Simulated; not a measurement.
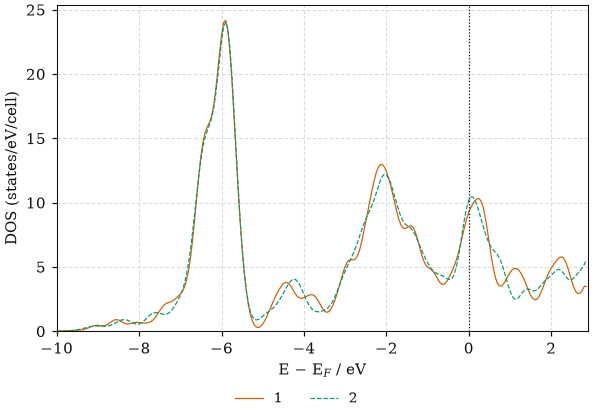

Densities of states of two runs on Ta₃Au, space group Pm-3n (No. 223), 8 atoms in the cell, each from its own Fermi level, built from the levels of each run's k mesh with Gaussians 0.4 eV wide, which blur the band edges.

Input of the base run:

```
crystal:
  lattice:
    - [5.236134, 0.0, 0.0]
    - [0.0, 5.236134, 0.0]
    - [0.0, 0.0, 5.236134]
  atoms:
    - { symbol: Ta, position: [0.25, 0.0, 0.5] }
    - { symbol: Ta, position: [0.5, 0.75, 0.0] }
    - { symbol: Ta, position: [0.75, 0.0, 0.5] }
    - { symbol: Ta, position: [0.5, 0.25, 0.0] }
    - { symbol: Ta, position: [0.0, 0.5, 0.75] }
    - { symbol: Ta, position: [0.0, 0.5, 0.25] }
    - { symbol: Au, position: [0.0, 0.0, 0.0] }
    - { symbol: Au, position: [0.5, 0.5, 0.5] }
  symmetry: { tolerance: 0.0003 }
kpoints:
  mp_grid: { grid: [4, 4, 4], shift: [0, 0, 0] }
magnetization:
  spin_polarized: false
scf:
  occupations: { method: fermi_dirac }
hamiltonian:
  pseudopotentials: { kind: paw }
  xc: r2scan
basis:
  ecutwfc: 500
output:
  forces: true
  stress: true
  eigenvalues: true
```

Command:
```bash
dft run input.yaml --threads 1 --pin off --max-ram 2560MiB --backend cpu --events-out ev --progress --plain --runs-dir out
```

The second run changes kpoints.mp_grid.grid from [4, 4, 4] to [6, 6, 6].

Question: Which curve is the changed run?

Answer: Curve 2. Both runs have no gap on their mesh. The finer mesh has more levels, so its curve is smoother. The free energy rises by 3.9 meV an atom.

On the base run: Spin-orbit coupling is left out, which matters for Au and Ta.

Timing: of two timed runs behind this (inputs of 8 atoms), the shorter took 14 s of wall time and the longer 25 s, on one thread of Arm Neoverse V2. The hosts were shared with other jobs. The program was a development build.
